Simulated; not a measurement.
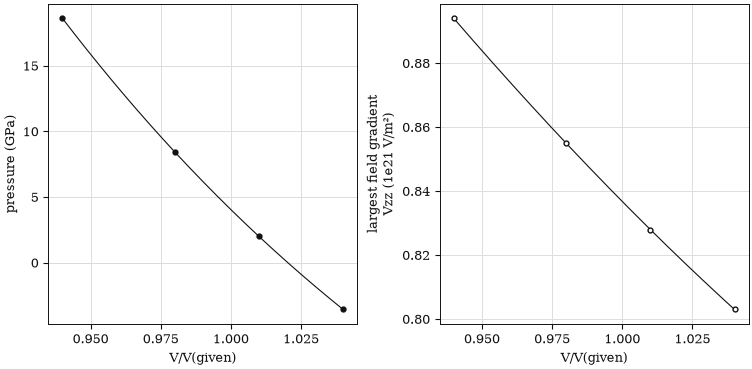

The picture above shows the pressure and largest field gradient Vzz against V/V(given) for AlN, space group P6_3mc (No. 186).

The given structure:
```cif
data_structure
_symmetry_space_group_name_H-M 'P 1'
_symmetry_Int_Tables_number 1
_cell_length_a 3.1110
_cell_length_b 3.1110
_cell_length_c 4.9780
_cell_angle_alpha 90.000
_cell_angle_beta 90.000
_cell_angle_gamma 120.000
_cell_volume 41.72
loop_
_atom_site_label
_atom_site_type_symbol
_atom_site_fract_x
_atom_site_fract_y
_atom_site_fract_z
_atom_site_occupancy
Al1 Al 0.33333 0.66667 0.00000 1
Al2 Al 0.66667 0.33333 0.50000 1
N1 N 0.33333 0.66667 0.38500 1
N2 N 0.66667 0.33333 0.88500 1
```

How it was computed, with an electronic-structure code: periodic Kohn-Sham DFT of a crystal at fixed atoms, scaled to the stated factor times the given cell; pressure positive in compression. Level: PBE.

- method: frozen-core PAW
- relativity: scalar
- k mesh: 11×11×6
- occupations: Fermi–Dirac
- smearing width: 0.02 eV
- wave cutoff: 420 eV
- PAW set: soft_2

V(given) is 10.43 Å³/atom.

### Read off the course of the pressure.

It falls from 18.6 GPa at V/V(given) 0.94 to −3.6 GPa at 1.04, and changes sign near 1.02.

### How does the largest field gradient Vzz vary with V/V(given)?

It falls from 0.894 1e21 V/m² at V/V(given) 0.94 to 0.803 1e21 V/m² at 1.04.

Caveats: the atomic fractions, and in a volume scan the shape, are frozen while scaling, which makes layered, chain and framework solids too stiff.

The computed values:

```
V/V(given)  pressure (GPa)  largest field gradient Vzz (1e21 V/m²)
      0.94            18.6                                   0.894
      0.98             8.4                                   0.855
      1.01             2.0                                   0.828
      1.04            -3.6                                   0.803
```

Cost: 4 timed runs behind this (inputs of 4 atoms) took 2 to 2.1 s of wall time each, on one thread of Intel Xeon 6975P-C (Granite Rapids). Launch command: `dft run input.yaml --threads 1 --pin off --max-ram 4096MiB --backend cpu --events-out ev --progress --plain --runs-dir out`. The hosts were shared, so the times are rough. The program was a development build.
